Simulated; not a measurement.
Ti9SnO20 (cell with a defect)

The calculation's input:

```
crystal:
  lattice:
    - [-1.8995999942, -5.6987999826, 4.8488731938]
    - [-5.6987999826, 1.8995999942, -4.8488731938]
    - [5.6987999826, -1.8995999942, -4.8488731938]
  atoms:
    - { symbol: Sn, position: [0.4, 0.8, 0.6] }
    - { symbol: Ti, position: [0.0, 0.0, 0.0] }
    - { symbol: Ti, position: [0.2, 0.4, 0.8] }
    - { symbol: Ti, position: [0.8, 0.6, 0.2] }
    - { symbol: Ti, position: [0.6, 0.2, 0.4] }
    - { symbol: Ti, position: [0.5, 0.25, 0.75] }
    - { symbol: Ti, position: [0.1, 0.45, 0.15] }
    - { symbol: Ti, position: [0.3, 0.85, 0.95] }
    - { symbol: Ti, position: [0.9, 0.05, 0.35] }
    - { symbol: Ti, position: [0.7, 0.65, 0.55] }
    - { symbol: O, position: [0.5, 0.0435185418, 0.5435185418] }
    - { symbol: O, position: [0.1, 0.2435185418, 0.9435185418] }
    - { symbol: O, position: [0.3, 0.6435185418, 0.7435185418] }
    - { symbol: O, position: [0.9, 0.8435185418, 0.1435185418] }
    - { symbol: O, position: [0.7, 0.4435185418, 0.3435185418] }
    - { symbol: O, position: [0.4, 0.5935185418, 0.3935185418] }
    - { symbol: O, position: [1.0, 0.7935185418, 0.7935185418] }
    - { symbol: O, position: [0.2, 0.1935185418, 0.5935185418] }
    - { symbol: O, position: [0.8, 0.3935185418, 0.9935185418] }
    - { symbol: O, position: [0.6, 0.9935185418, 0.1935185418] }
    - { symbol: O, position: [0.5, 0.4564814582, 0.9564814582] }
    - { symbol: O, position: [0.1, 0.6564814582, 0.3564814582] }
    - { symbol: O, position: [0.3, 0.0564814582, 0.1564814582] }
    - { symbol: O, position: [0.9, 0.2564814582, 0.5564814582] }
    - { symbol: O, position: [0.7, 0.8564814582, 0.7564814582] }
    - { symbol: O, position: [0.4, 0.0064814582, 0.8064814582] }
    - { symbol: O, position: [1.0, 0.2064814582, 0.2064814582] }
    - { symbol: O, position: [0.2, 0.6064814582, 0.0064814582] }
    - { symbol: O, position: [0.8, 0.8064814582, 0.4064814582] }
    - { symbol: O, position: [0.6, 0.4064814582, 0.6064814582] }
  host:
    lattice:
      - [-1.8995999942, 1.8995999942, 4.8488731938]
      - [1.8995999942, -1.8995999942, 4.8488731938]
      - [1.8995999942, 1.8995999942, -4.8488731938]
    atoms:
      - { symbol: Ti, position: [0.0, 0.0, 0.0] }
      - { symbol: Ti, position: [0.75, 0.25, 0.5] }
      - { symbol: O, position: [0.9564814582, 0.4564814582, 0.5] }
      - { symbol: O, position: [0.2064814582, 0.2064814582, 0.0] }
      - { symbol: O, position: [0.5435185418, 0.0435185418, 0.5] }
      - { symbol: O, position: [0.7935185418, 0.7935185418, 0.0] }
basis:
  ecutwfc: 420
  xc_grid: 2
kpoints:
  mp_grid: { grid: [2, 2, 2], shift: [0.5, 0.5, 0.5] }
hamiltonian:
  xc: pbe
scf:
  occupations: { method: gaussian, width: 0.02 }
output:
  forces: true
  stress: false
  eigenvalues: true
  charged_corrections: { defect_position: [0.4, 0.8, 0.6] }
  write_density: true
  write_potential: true
  elf: true
  volumetric_format: npy
relax:
  adjacent_minimum: "off"
  f_tol: 0.03
  max_steps: 40
```

Run with:

```sh
dft run input.yaml --threads 8 --pin off --max-ram 16384MiB --backend cpu --events-out ev --progress --plain --runs-dir out
```

The fields are those of the relaxed geometry.

Computed without spin polarisation.

Theory: DFT PBE, scalar-relativistic, plane waves, PAW.

The density is the valence pseudo-density of a PAW calculation; it isn't the true density close to the nuclei.

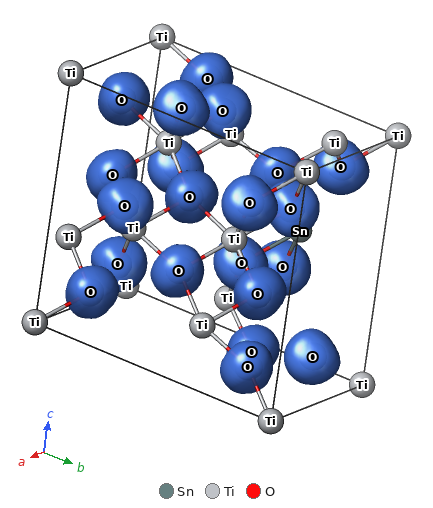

Figure 1. Isosurface of the ELF at 0.75 (blue), seen slightly off an axis. Core shells and regions of very low density are left out. Sticks mark near contacts.

Where are the electrons localised?

Answer. At this value the surface marks out 20 regions wrapped around O (the valence shell of each), counted in one cell of 30 atoms. Any copies at cell faces, edges or corners count once. Profiles from the grid: Ti–O (1.90 Å): the ELF peaks at about 0.85 in the valence shell of O, 0.6 Å from its nucleus, and is about 0.25 at the midpoint (no shared electron pair shows on this line). Sn–O (2.02 Å): the ELF peaks at about 0.80 in the valence shell of O, 0.6 Å from its nucleus, and is about 0.25 at the midpoint: no localised pair shows between them.

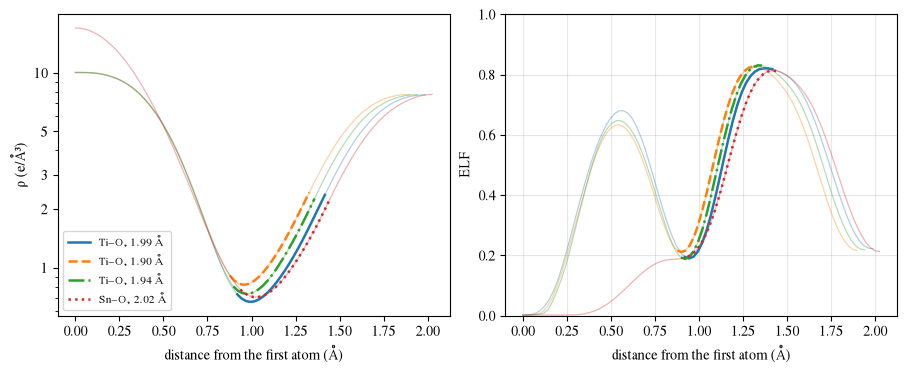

Figure 2. Valence pseudo-density and ELF along straight lines between neighbouring atoms. Thin, pale parts lie inside the atomic spheres.

Compare the contacts.

Answer. Ti–O (1.99 Å): ρ is about 0.67 e/Å³ halfway; the ELF peaks at about 0.80 in the valence shell of O, 0.6 Å from its nucleus, and is about 0.20 at the midpoint (no shared electron pair shows on this line).
Ti–O (1.90 Å): ρ is about 0.82 e/Å³ halfway; the ELF peaks at about 0.85 in the valence shell of O, 0.6 Å from its nucleus, and is about 0.25 at the midpoint; no localised pair shows between them.
Ti–O (1.94 Å): ρ at the midpoint is about 0.73 e/Å³; the ELF peaks at about 0.85 in the valence shell of O, 0.6 Å from its nucleus, and is about 0.20 at the midpoint: no localised pair shows between them.
Sn–O (2.02 Å): ρ at the midpoint is about 0.71 e/Å³; the ELF peaks at about 0.80 in the valence shell of O, 0.6 Å from its nucleus, and is about 0.25 at the midpoint (no shared electron pair shows on this line).

Does the calculation give a band gap?

Answer. It is gapped, with a Kohn–Sham gap of 2.5 eV at the computed k-points (the band edges may lie off the mesh, which would make the gap smaller).

Time and hardware: the PBE relaxation behind this (30 atoms in its input) needed 22 s of wall time on 8 threads of Arm Neoverse V2, with a peak memory of 1.1 GiB. The machine was shared, and the program was a development build.
